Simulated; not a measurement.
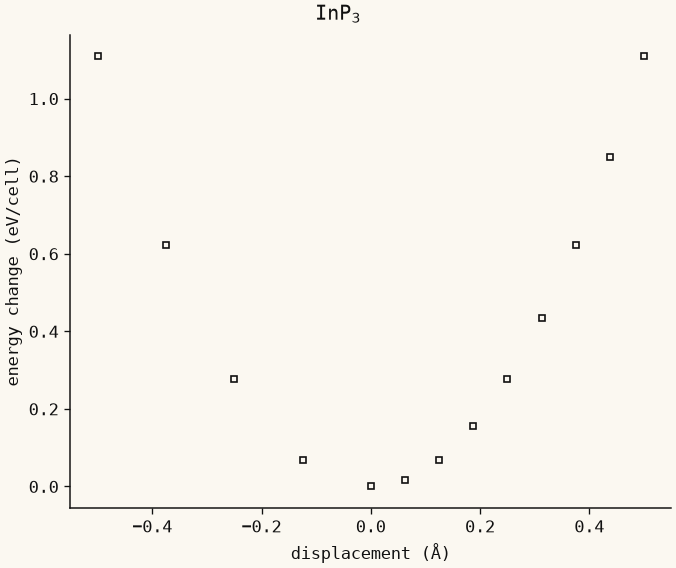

The figure shows the energy change against displacement for InP₃, space group R-3m (No. 166).

Starting cell:
```yaml
crystal:
  lattice:
    - [3.71499, 2.14485, 3.27938]
    - [-3.71499, 2.14485, 3.27938]
    - [0.00000, -4.28970, 3.27938]
  atoms:
    - { symbol: In, position: [0.27328, 0.27328, 0.27328] }
    - { symbol: In, position: [0.72672, 0.72672, 0.72672] }
    - { symbol: P, position: [0.79471, 0.24119, 0.79471] }
    - { symbol: P, position: [0.79471, 0.79471, 0.24119] }
    - { symbol: P, position: [0.24119, 0.79471, 0.79471] }
    - { symbol: P, position: [0.20529, 0.75881, 0.20529] }
    - { symbol: P, position: [0.75881, 0.20529, 0.20529] }
    - { symbol: P, position: [0.20529, 0.20529, 0.75881] }
```

Calculation: all atoms of one element of a crystal moved along a line, all else fixed, by plane-wave density functional theory with PAW datasets, free energies less that of the undisturbed cell, pressure positive in compression; scalar-relativistic. Level: PBEsol, no spin polarisation.

```
       setting                              value
   wave cutoff                             420 eV
        k mesh                              6×6×6
   occupations                           Gaussian
smearing width                            0.15 eV
       k shift             (0, 0, 0) (mesh steps)
         start                            relaxed
 moved element                                 In
     direction  (0, 0, 1) (Cartesian unit vector)
```

The points at displacement −0.375, −0.125, 0.25 and 0.5 follow from computed ones by symmetry.

From this curve and the settings, what does the calculation give for the force along the direction (sum over moved atoms) and pressure at the same points?

The force along the direction (sum over moved atoms) falls from 4.44 eV/Å at displacement −0.5000 Å to −4.44 eV/Å at 0.5000 Å, and changes sign near 0.00 Å. The pressure goes from 3.767 GPa at displacement −0.5000 Å to 3.767 GPa at 0.5000 Å, not monotonically, with a low of 0.004 GPa at 0.0000 Å.

| displacement (Å) | force along the direction (sum over moved atoms) (eV/Å) | pressure (GPa) |
| --- | --- | --- |
| −0.5000 | 4.44 | 3.767 |
| −0.3750 | 3.33 | 2.135 |
| −0.2500 | 2.22 | 0.959 |
| −0.1250 | 1.11 | 0.244 |
| 0.0000 | 0.00 | 0.004 |
| 0.0625 | −0.55 | 0.065 |
| 0.1250 | −1.11 | 0.244 |
| 0.1875 | −1.66 | 0.543 |
| 0.2500 | −2.22 | 0.959 |
| 0.3125 | −2.77 | 1.490 |
| 0.3750 | −3.33 | 2.135 |
| 0.4375 | −3.88 | 2.893 |
| 0.5000 | −4.44 | 3.767 |

Cost: 9 of the runs behind this (PBEsol single point; inputs of 8 atoms) took 5 to 10 s of wall time each (median 7.3 s), on 2 threads of Arm Neoverse V2. Launch command: `dft run input.yaml --threads 2 --pin off --max-ram 5120MiB --backend cpu --events-out ev --progress --plain --runs-dir out`. The hosts were shared, so the times are rough. The program was a development build.
